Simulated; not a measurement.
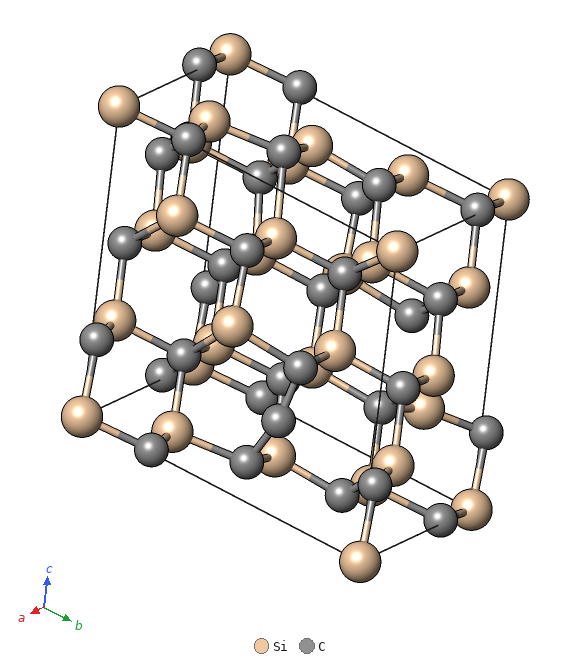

The crystal in a ball-and-stick representation, seen slightly off an axis. The simulation cell is drawn as a box. Cell: a = 7.586 Å, b = 7.586 Å, c = 7.586 Å, α = 109.47°, β = 109.47°, γ = 109.47°.

The structure is one of Si$_{16}$C$_{17}$. One cell contains 16 Si, 17 C, 33 atoms in all.

The initial geometry was a structure listed in the Materials Project, repeated into a supercell with a point defect put in. The atoms were relaxed in a fixed cell with DFT PBE, scalar-relativistic, plane waves, PAW.

The PBE relaxation behind this (33 atoms in its input) took 88 s (wall time) on 4 threads of AMD EPYC 7R43 (Zen 3), with a peak memory of 1 GiB. The host was shared, and the program was a development build.
